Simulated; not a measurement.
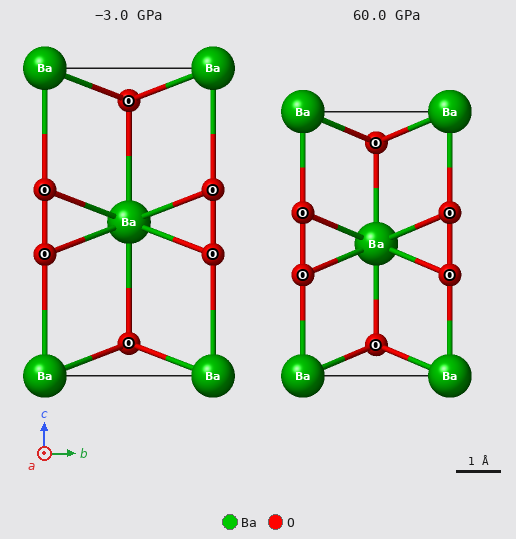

A crystal of BaO₂ (set up in I4/mmm), relaxed (cell and atoms) at several target pressures. The picture shows the first and the last member. A ball-and-stick model of the conventional cell (2 times the calculation's cell), seen along the a axis. Lengths and directions refer to the drawn axes.

Computed with an electronic-structure code: DFT PBE, scalar-relativistic, plane waves, PAW. (plane-wave cutoff 420 eV; k-point mesh 10 × 10 × 10 at −3.0 to 30.0, 12 × 12 × 12 at 60.0 GPa; occupations gaussian; smearing width 0.02 eV; no spin polarisation; cell and atoms relaxed; force threshold 0.008 eV/Å)

| pressure (GPa) | volume (Å³/atom) | a (Å) | c (Å) | band gap (eV) |
| --- | --- | --- | --- | --- |
| −3.0 | 17.885 | 3.885 | 7.109 | 2.33 |
| 0.0 | 16.975 | 3.835 | 6.924 | 2.31 |
| 3.0 | ? | ? | ? | ? |
| 8.0 | 15.445 | 3.726 | 6.676 | 2.28 |
| 15.0 | 14.560 | 3.654 | 6.542 | 2.26 |
| 30.0 | 13.271 | 3.542 | 6.347 | 2.19 |
| 60.0 | 11.732 | 3.395 | 6.106 | 2.06 |

Question: Estimate the missing row from the others, and compare with the calculation.

Answer: Murnaghan's form V = V₀(1 + B′P/B₀)^(−1/B′), with V₀ = 16.975 Å³ from the row at zero pressure, fits the other rows with B₀ = 68.1 GPa and B′ = 4.24 (largest miss 0.062 Å³). At 3.0 GPa it gives 16.975 × (1 + 4.24 × 3.0/68.1)^(−1/4.24) = 16.303 Å³ per atom. The calculation gives 16.299 Å³/atom (a = 3.790 Å, c = 6.808 Å). The estimate is 0.004 Å³/atom too high. For the gap a parabola through the rows −3.0, 0.0, 8.0 gives 2.29 eV, and the calculation 2.30 eV (semilocal gaps, lower than measured ones as a rule). From the first member to the last: Ba–Ba 3.885 → 3.395 Å, Ba–O 2.805 → 2.333 Å, Ba–O 2.848 → 2.506 Å.

The whole series:

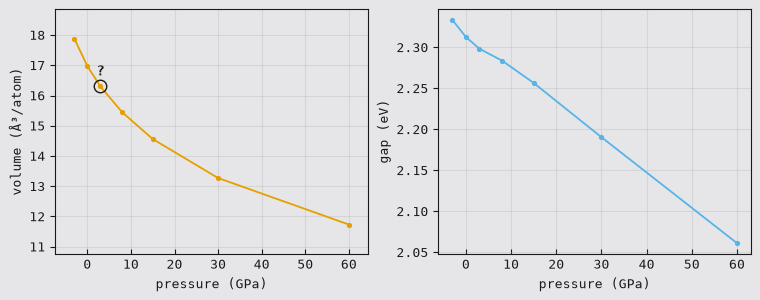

Time and hardware: 7 of the runs behind this (inputs of 3 atoms) needed 17 to 28 s of wall time each (median 20 s), on one thread (processor not recorded). Of these: PBE cell relaxation, 20 s. The program was a development build.
